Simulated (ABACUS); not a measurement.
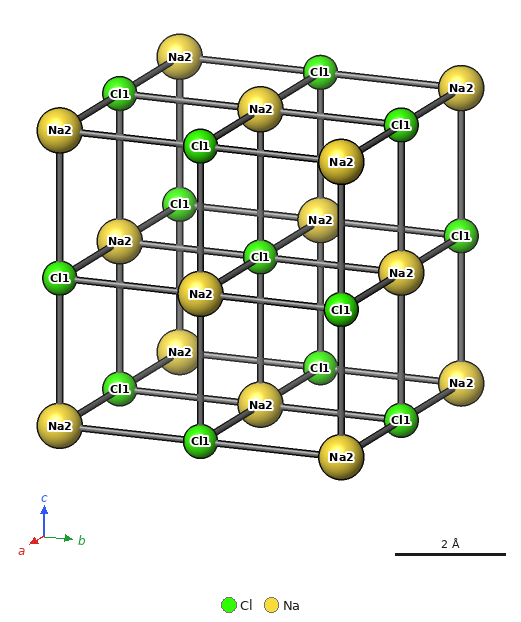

The input geometry (ball-and-stick view of the cell 4 times as large as that of the calculation, set on its symmetry axes, seen slightly off an axis; atoms are numbered from 1 in the order of the input).

**Electronic-structure run, with input and output: NaCl (part 1 of 2)**

- system: NaCl (2 atoms in the cell)
- method: Kohn-Sham DFT of a periodic cell, BP86, SSSP 1.3 efficiency PBE, no spin polarisation (ABACUS 3.10.1)

The structure derives from a Materials Project entry.

**The input**
```
INPUT_PARAMETERS
suffix              NaCl
calculation         scf
basis_type          pw
pseudo_dir          ./
symmetry            1
dft_functional      GGA_X_B88+GGA_C_P86
ecutwfc             55
pseudo_rcut         10
nspin               1
nbands              18
ks_solver           dav
smearing_method     fd
smearing_sigma      0.00367493
scf_thr             1e-08
scf_nmax            100
mixing_type         broyden
mixing_beta         0.7
cal_force           1
cal_stress          1
ecutrho             440
out_chg             1
kpar                4
```

**File STRU**
```
ATOMIC_SPECIES
Cl 35.4500 cl_pbe_v1.4.uspp.F.UPF
Na 22.9898 na_pbe_v1.5.uspp.F.UPF

LATTICE_CONSTANT
7.4670677708

LATTICE_VECTORS
0.0000000000 0.7071067812 0.7071067812
0.7071067812 0.0000000000 0.7071067812
0.7071067812 0.7071067812 0.0000000000

ATOMIC_POSITIONS
Cartesian

Cl
0.0
1
0.7071067812 0.7071067812 0.7071067812 1 1 1

Na
0.0
1
0.0000000000 0.0000000000 0.0000000000 1 1 1
```

**File KPT**
```
K_POINTS
0
Gamma
6 6 6 0 0 0
```

Command:
```bash
OMP_NUM_THREADS=1 mpirun -np 4 abacus > log
```

**The program's output**
```
ABACUS v3.10.1

               Atomic-orbital Based Ab-initio Computation at UStc

 ------------------------------------------------------------------------------------

 READING GENERAL INFORMATION
                           global_out_dir = OUT.NaCl/
                           global_in_card = INPUT
                               pseudo_dir = ./
                              orbital_dir =
                                    DSIZE = 4
                                    GSIZE = 1

 READING UNITCELL INFORMATION
                                    ntype = 2
                  lattice constant (Bohr) = 7.46707
              lattice constant (Angstrom) = 3.9514

 READING ATOM TYPE 1
                               atom label = Cl
                      L=0, number of zeta = 1
                      L=1, number of zeta = 1
                      L=2, number of zeta = 1
             number of atom for this type = 1

 READING ATOM TYPE 2
                               atom label = Na
                      L=0, number of zeta = 1
                      L=1, number of zeta = 1
                      L=2, number of zeta = 1
             number of atom for this type = 1

                        TOTAL ATOM NUMBER = 2
CARTESIAN COORDINATES ( UNIT =       7.467067770800 Bohr ).
    atom                   x                   y                   z     mag                  vx                  vy                  vz
tauc_Cl1            0.7071067812        0.7071067812        0.7071067812  0.0000        0.0000000000        0.0000000000        0.0000000000
tauc_Na1            0.0000000000        0.0000000000        0.0000000000  0.0000        0.0000000000        0.0000000000        0.0000000000

                          Volume (Bohr^3) = 294.398
                             Volume (A^3) = 43.6253

 Lattice vectors: (Cartesian coordinate: in unit of a_0)
                   +0           +0.707107           +0.707107
            +0.707107                  +0           +0.707107
            +0.707107           +0.707107                  +0
 Reciprocal vectors: (Cartesian coordinate: in unit of 2 pi/a_0)
            -0.707107           +0.707107           +0.707107
            +0.707107           -0.707107           +0.707107
            +0.707107           +0.707107           -0.707107
 The esolver type has been set to : ksdft_pw

                PAO radial cut off (Bohr) = 10

 Read in pseudopotential file is cl_pbe_v1.4.uspp.F.UPF
                     pseudopotential type = US
          exchange-correlation functional = PBE
                 nonlocal core correction = 1
                        valence electrons = 7
                                     lmax = 2
                           number of zeta = 2
                     number of projectors = 6
                           L of projector = 0
                           L of projector = 0
                           L of projector = 1
                           L of projector = 1
                           L of projector = 2
                           L of projector = 2
 XC functional updated to : GGA_X_B88+GGA_C_P86
          exchange-correlation functional = GGA_X_B88+GGA_C_P86
                PAO radial cut off (Bohr) = 10

 Read in pseudopotential file is na_pbe_v1.5.uspp.F.UPF
                     pseudopotential type = US
          exchange-correlation functional = PBE
                 nonlocal core correction = 0
                        valence electrons = 9
                                     lmax = 2
                           number of zeta = 3
                     number of projectors = 5
                           L of projector = 0
                           L of projector = 0
                           L of projector = 1
                           L of projector = 1
                           L of projector = 2
 XC functional updated to : GGA_X_B88+GGA_C_P86
          exchange-correlation functional = GGA_X_B88+GGA_C_P86
     initial pseudo atomic orbital number = 9

 SETUP THE ELECTRONS NUMBER
            electron number of element Cl = 7
      total electron number of element Cl = 7
            electron number of element Na = 9
      total electron number of element Na = 9
            AUTOSET number of electrons:  = 16
                           occupied bands = 8
                                   NBANDS = 18
                                   NLOCAL = 18

%%%%%%%%%%%%%%%%%%%%%%%%%%%%%%%%%%%%%%%%%%%%%%%%%%%%%%%%%%%%%%%%%%%%%%%%%%%%%%%%%%%%%%%%%%%%%%%%%%%%%%%%%%
 Warning: the number of valence electrons in pseudopotential > 1 for Na: [Ne] 3s1
 Pseudopotentials with additional electrons can yield (more) accurate outcomes, but may be less efficient.
 If you're confident that your chosen pseudopotential is appropriate, you can safely ignore this warning.
%%%%%%%%%%%%%%%%%%%%%%%%%%%%%%%%%%%%%%%%%%%%%%%%%%%%%%%%%%%%%%%%%%%%%%%%%%%%%%%%%%%%%%%%%%%%%%%%%%%%%%%%%%

 SETUP THE PLANE WAVE BASIS
 energy cutoff for charge/potential (unit:Ry) = 220
            fft grid for charge/potential = [ 36, 36, 36 ]
                        fft grid division = [ 1, 1, 1 ]
        big fft grid for charge/potential = [ 50, 50, 50 ]
                                     nbxx = 125000
                                     nrxx = 46656

 SETUP PLANE WAVES FOR CHARGE/POTENTIAL
                    number of plane waves = 16361
                         number of sticks = 847

 PARALLEL PW FOR CHARGE/POTENTIAL
     PROC   COLUMNS(POT)             PW
        1            847          16361
 --------------- sum -------------------
        1            847          16361
                            number of |g| = 210
                                  max |g| = 310
                                  min |g| = 0

 energy cutoff for dense charge/potential (unit:Ry) = 440
      fft grid for dense charge/potential = [ 50, 50, 50 ]
                                     nrxx = 125000

 SETUP PLANE WAVES FOR dense CHARGE/POTENTIAL
                    number of plane waves = 45767
                         number of sticks = 1675

 PARALLEL PW FOR dense CHARGE/POTENTIAL
     PROC   COLUMNS(POT)             PW
        1           1675          45767
 --------------- sum -------------------
        1           1675          45767
                            number of |g| = 417
                                  max |g| = 620
                                  min |g| = 0

----------- Double Check Mixing Parameters Begin ------------
mixing_type: broyden
mixing_beta: 0.7
mixing_gg0: 1
mixing_gg0_min: 0.1
mixing_ndim: 8
----------- Double Check Mixing Parameters End ------------

 LATTICE VECTORS: (CARTESIAN COORDINATE: IN UNIT OF A0)
                   +0           +0.707107           +0.707107
            +0.707107                  +0           +0.707107
            +0.707107           +0.707107                  +0
                       right hand lattice = 1
                                   NORM_A = 1
                                   NORM_B = 1
                                   NORM_C = 1
                           ALPHA (DEGREE) = 60
                           BETA  (DEGREE) = 60
                           GAMMA (DEGREE) = 60

 The lattice vectors have been changed (STRU_SIMPLE.cif)

(for optimal symmetric configuration:)
                             BRAVAIS TYPE = 3
                     BRAVAIS LATTICE NAME = 03. Cubic F (face-centered)
                                    ibrav = 3
                                    IBRAV = 3
                                  BRAVAIS = FACE CENTERED CUBIC
                       LATTICE CONSTANT A = 1.41421
Original cell was already a primitive cell.
                        ROTATION MATRICES = 48
              PURE POINT GROUP OPERATIONS = 48
                   SPACE GROUP OPERATIONS = 48
                              POINT GROUP = O_h
               POINT GROUP IN SPACE GROUP = O_h

 SETUP K-POINTS
                                    nspin = 1
                   Input type of k points = Monkhorst-Pack(Gamma)
                                   nkstot = 216
                       right hand lattice = 1
(for reciprocal lattice: )
                             BRAVAIS TYPE = 2
                     BRAVAIS LATTICE NAME = 02. Cubic I (body-centered)
                                    ibrav = 2
                       right hand lattice = 1
(for k-lattice: )
                             BRAVAIS TYPE = 2
                     BRAVAIS LATTICE NAME = 02. Cubic I (body-centered)
                                    ibrav = 2
                       right hand lattice = 1
                        ROTATION MATRICES = 48
                               nkstot_ibz = 16
K-POINTS REDUCTION ACCORDING TO SYMMETRY
     IBZ    DIRECT_X    DIRECT_Y    DIRECT_Z  WEIGHT  ibz2bz
       1  0.00000000  0.00000000  0.00000000  0.0046       0
       2  0.16666667  0.16666667  0.16666667  0.0370       1
       3  0.33333333  0.33333333  0.33333333  0.0370       2
       4  0.50000000  0.50000000  0.50000000  0.0185       3
       5  0.16666667  0.16666667  0.00000000  0.0278       7
       6  0.33333333  0.33333333  0.16666667  0.1111       8
       7  0.50000000  0.50000000  0.33333333  0.1111       9
       8  0.50000000  0.33333333  0.33333333  0.1111      10
       9  0.33333333  0.16666667  0.16666667  0.0556      11
      10  0.33333333  0.33333333  0.00000000  0.0278      14
      11  0.50000000  0.50000000  0.16666667  0.1111      15
      12 -0.33333333  0.33333333  0.33333333  0.0556      16
      13  0.50000000  0.50000000  0.00000000  0.0139      21
      14  0.50000000  0.33333333  0.16666667  0.1111      51
      15  0.50000000  0.33333333 -0.33333333  0.1111      52
      16  0.50000000  0.33333333 -0.16666667  0.0556      58

                               nkstot now = 16
[... K-POINTS DIRECT COORDINATES: 16 rows ...]

           k-point number in this process = 4
       minimum distributed K point number = 4
[... stars of the k points ...]

[... K-POINTS CARTESIAN COORDINATES: 4 rows ...]

[... K-POINTS DIRECT COORDINATES: 4 rows ...]

 SETUP PLANE WAVES FOR WAVE FUNCTIONS
     energy cutoff for wavefunc (unit:Ry) = 55
              fft grid for wave functions = [ 36, 36, 36 ]
                    number of plane waves = 2445
                         number of sticks = 241

 PARALLEL PW FOR WAVE FUNCTIONS
     PROC   COLUMNS(POT)             PW
        1            241           2445
 --------------- sum -------------------
        1            241           2445

 SETUP NONLOCAL PSEUDOPOTENTIALS IN PLANE WAVE BASIS
 Cl non-local projectors:
 projector 1 L=0
 projector 2 L=0
 projector 3 L=1
 projector 4 L=1
 projector 5 L=2
 projector 6 L=2
 Na non-local projectors:
 projector 1 L=0
 projector 2 L=0
 projector 3 L=1
 projector 4 L=1
 projector 5 L=2
      TOTAL NUMBER OF NONLOCAL PROJECTORS = 31

 Init Non-Local PseudoPotential table :
 Init Non-Local-Pseudopotential done.

                                     npwx = 2085

 Make real space PAO into reciprocal space.
       max mesh points in Pseudopotential = 729
     dq(describe PAO in reciprocal space) = 0.01
                                    max q = 894

 number of pseudo atomic orbitals for Cl is 2

 number of pseudo atomic orbitals for Na is 3
WARNING: norm of atomic wavefunction # 3 of atomic type Na is 0.99685, renormalized

 -------------------------------------------
 SELF-CONSISTENT
 -------------------------------------------
                                 init_chg = atomic

 PW ALGORITHM --------------- ION=   1  ELEC=   1--------------------------------
```
